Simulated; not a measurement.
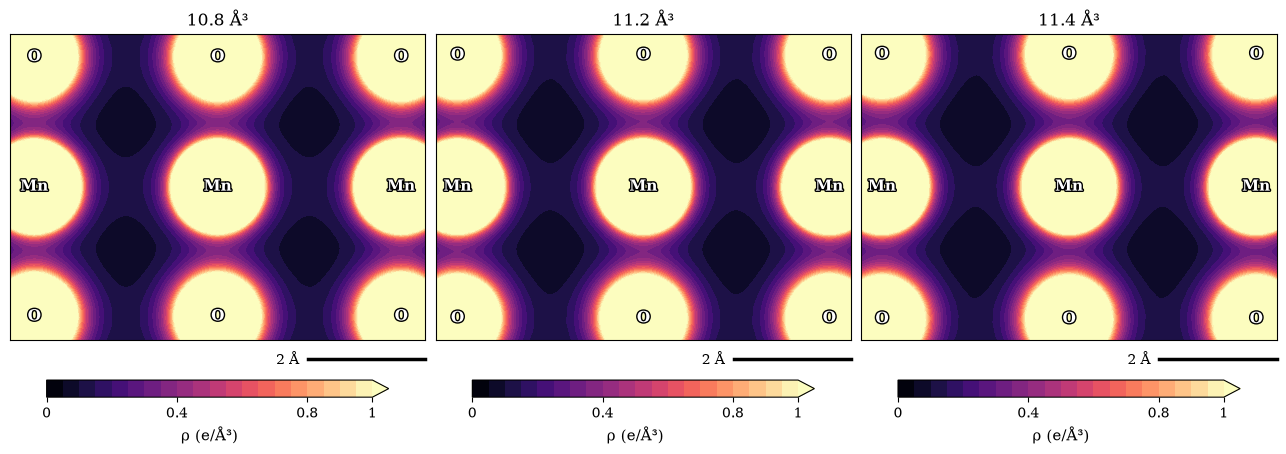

MnO. The valence pseudo-density of cells scaled evenly to different volumes (given per atom above each panel), on the (101̄) plane of each (indices in the axes of the cell below), at one length scale and on one colour scale.

A structure from a database of computed crystals, not necessarily the ambient phase; spin-polarised.

Level of theory: Kohn-Sham DFT of a periodic cell, PBE, built-in PAW.

Core electrons are frozen (PAW), and the valence fields are smoothed inside the atomic spheres.

The largest cell:

```
CELL_PARAMETERS angstrom
0.00000 2.25317 2.25317
2.25317 0.00000 2.25317
2.25317 2.25317 0.00000
ATOMIC_POSITIONS crystal
Mn 0.00000 0.00000 0.00000
O 0.50000 0.50000 0.50000
```

| volume (Å³/atom) | Mn–O contact in the plane (Å) | ρ at its midpoint (e/Å³) | pressure (GPa) | largest moment (μB) | 
| --- | --- | --- | --- | --- |
| 10.78 | 2.209 | 0.373 | 2.4 | 4.02 | 
| 11.00 | 2.224 | ? | ? | ? | 
| 11.22 | 2.239 | 0.351 | −2.5 | 4.09 | 
| 11.44 | 2.253 | 0.340 | −4.6 | 4.13 | 

Question: What values belong in the row with question marks?

Answer: Over the known rows ln ρ falls by 2.09 per Å of Mn–O distance (a least-squares line), which gives 0.362 e/Å³ at 2.224 Å; the calculation gives 0.362 e/Å³. For the pressure, a straight line in volume between the neighbouring rows gives −0.1 GPa; the calculation gives 0.1. For the largest moment, a straight line in volume between the neighbouring rows gives 4.05 μB; the calculation gives 4.06.

Cost: 4 timed runs behind this (PBE single point; inputs of 2 atoms) needed 2.9 to 4 s of wall time each, on one thread of Intel Xeon at 2.3 GHz. Launch command: `dft run input.yaml --threads 1 --pin off --max-ram 3584MiB --backend cpu --events-out ev --progress --plain --runs-dir out`. The hosts were shared, so the times are rough. The program was a development build.
